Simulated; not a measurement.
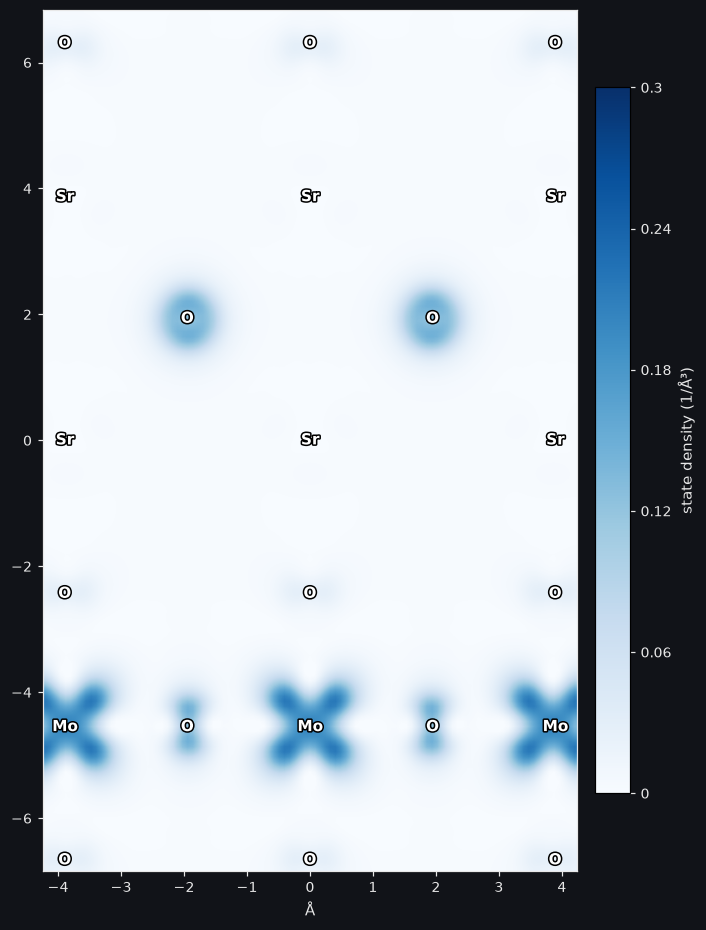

Figure 1: Sr$_{2}$MoO$_{4}$. Density of the Kohn–Sham states from 0.0 to +1.2 eV about the Fermi level (the empty states just over the Fermi level), scaled to one electron a cell: a map on the (100) plane of the conventional cell.

Space group I4/mmm; the calculation finds a residual pressure of about 3 GPa at this fixed cell. It comes out metallic at this level (no spin, no Hubbard term), which in such compounds can be an artefact. The cell comes from a database of computed structures, not from a measurement.

Method: DFT PBE, scalar-relativistic, plane waves, PAW.

In a PAW calculation such maps are meaningful between the atoms, not at the nuclei.

Question: Describe these states.

Answer: Löwdin projections on the PAW files' atomic orbitals give Mo 4d (70 %) and O 2p (25 %).
In space (atomic cells sized by Bader volumes) the density divides as Mo about 55 %, O about 40 % and Sr little.
It nearly vanishes midway along the shortest Mo–O contact.
It nearly vanishes midway along the shortest O–Sr contact.
Little of the density lies between the atoms' surroundings.

Cost: of two timed runs behind this (inputs of 7 atoms), the shorter took 27 s of wall time and the longer 2.1 min, on 2 threads of Intel Xeon at 2.5 GHz (Skylake/Cascade Lake). Launch command: `dft run input.yaml --threads 2 --pin off --max-ram 4096MiB --backend cpu --events-out ev --progress --plain --runs-dir out`. The hosts were shared, and the program was a development build.
